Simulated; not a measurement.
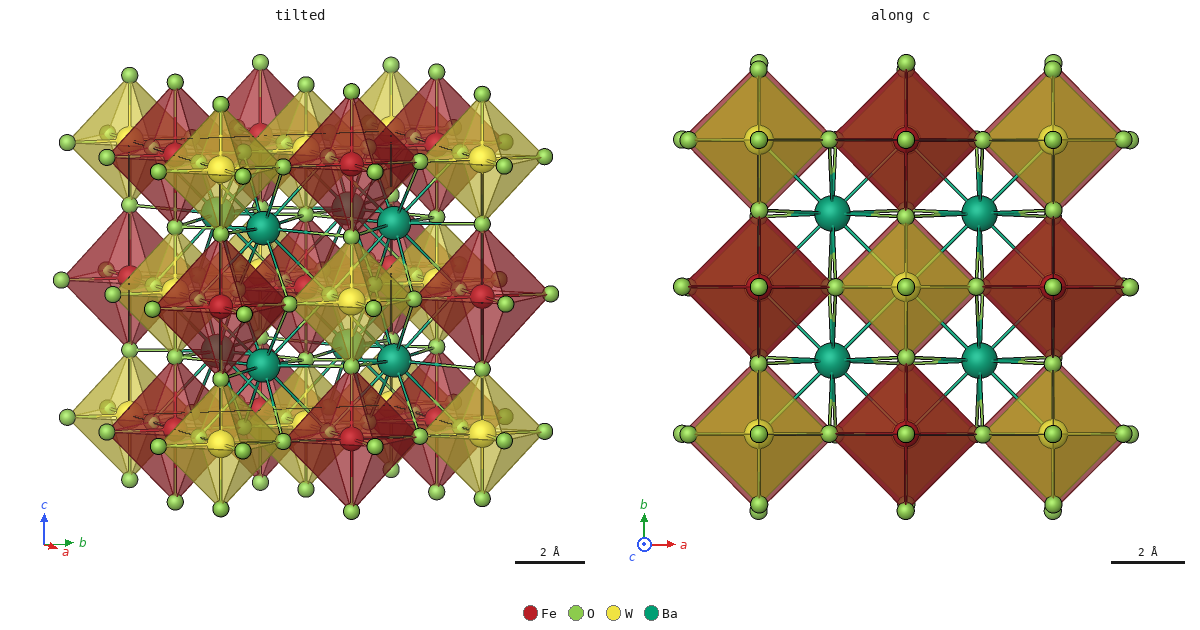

Polyhedral representation of a periodic structure, projected slightly off an axis and along the c axis. The wireframe shows the drawn cell (a repeat of the simulation cell). Some neighbours outside the box are added. Cell: a = 8.14 Å, b = 8.14 Å, c = 8.13 Å, α = 90.00°, β = 90.00°, γ = 90.00°.

Shown is a structure as deposited in the Crystallography Open Database, scaled to 100.6 % of the listed volume, as it stood before any relaxation. It went into a calculation with the program.

### Notes on the structure:

The structure is one of Ba2FeWO6. Strictly the space group is I4/m (No. 87, within 0.01 Å). It is a distorted form of a face-centred cubic structure, space group Fm-3m (No. 225) within 0.25 Å: double perovskite (elpasolite, K₂NaAlF₆ type). Atoms per cell: 40 (8 Ba, 4 Fe, 4 W, 24 O). The polyhedra are FeO6 octahedra and WO6 octahedra; they share corners. The Fe atoms are each bonded to six O in an octahedral arrangement at about 2.1 Å. O bonds to four Ba, one Fe and one W in a distorted octahedral arrangement (about 2.9 Å to Ba, 2.1 Å to Fe, 1.9 Å to W). W is coordinated by six O in an octahedral arrangement at about 1.9 Å. Ba bonds to twelve O in a cuboctahedral arrangement at about 2.9 Å. The bonds build a three-dimensional framework.

Level of theory and settings: DFT, PAW plane waves, PBE0, a basis cut at 420 eV, k-points about 0.51 Å⁻¹ apart, cold smearing of 0.013 eV, no spin polarisation (a spin-restricted run, not always the ground state).

### Is the electronic structure metallic or gapped?

An insulator at this level, with a gap of 4.35 eV on the k-mesh.

### What charge does Bader's analysis assign to each element?

Ba +1.63 e; Fe +1.37 e; W +3.14 e; O -1.29 e.

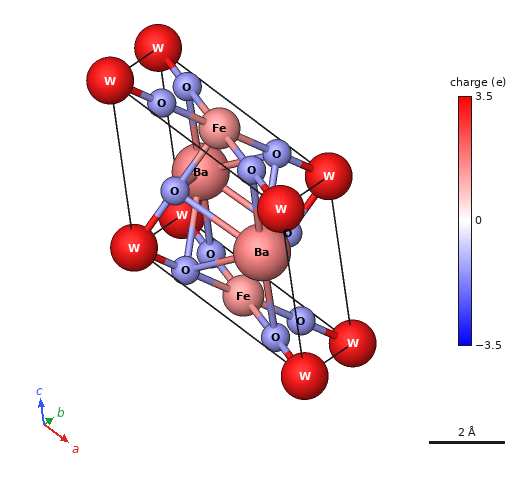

The atoms coloured by those charges. The run's cell of 10 atoms is drawn, so axes and origin can differ from the first picture.

### Do the forces and the stress vanish for this geometry?

No. The largest force is 0.38 eV/Å, on O. The pressure is -7.6 GPa, so the cell would contract.

Cost: the run behind this (10 atoms in its input) took 75 s on 2 threads of Arm Neoverse V2, with a peak memory of 1.5 GiB. The command was `dft run input.yaml --threads 2 --pin off --max-ram 5120MiB --backend cpu --events-out ev --progress --plain --runs-dir out`. The host was shared with other jobs. The program was a development build.
